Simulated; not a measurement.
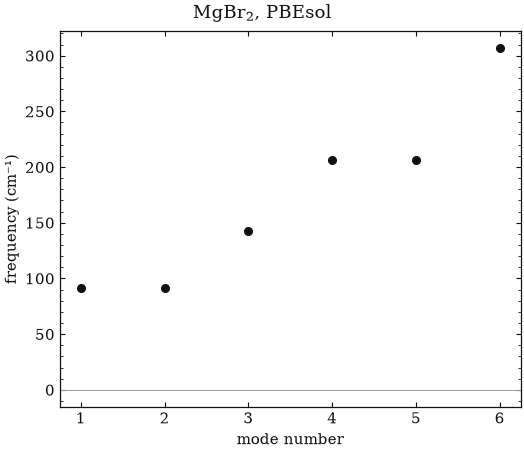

Figure. Zone-centre optical phonon frequencies (the three acoustic modes are left out) for MgBr₂, space group P-3m1 (No. 164).

No frequency is imaginary, so the structure is stable to these displacements (zone-boundary modes weren't tested here). The highest mode lies at 306.5 cm⁻¹ (without the field of polar modes). The optical modes lie at 91.2 (×2), 142.7, 206.2 (×2), 306.5 cm⁻¹.

How it was computed, with an electronic-structure code: harmonic phonon frequencies at the zone centre with atoms at rest in the given cell, without the long-range term of polar modes, the three translations left out, imaginary frequencies are negative; plane waves with PAW datasets, Γ-centred k mesh. Level: PBEsol, no spin polarisation.

```
      setting            value
  wave cutoff           420 eV
       k mesh            6×6×4
  occupations            fixed
     pressure            0 GPa
phonon method  linear response
```

Starting cell:
```
Mg Br
1.0
     3.81925    0.00000    0.00000
    -1.90963    3.30757    0.00000
     0.00000    0.00000    6.59685
Mg Br
1 2
Direct
  0.00000 0.00000 0.00000
  0.33333 0.66667 0.22785
  0.66667 0.33333 0.77215
```

Time and hardware: the PBEsol phonon run behind this took 7.6 min of wall time on one thread of Intel Xeon Platinum 8375C (Ice Lake), with a peak memory of 1.7 GiB. Command: `dft run input.yaml --threads 1 --pin off --max-ram 3072MiB --backend cpu --events-out ev --progress --plain --runs-dir out`. The host was shared, so the time is rough. The program was a development build.
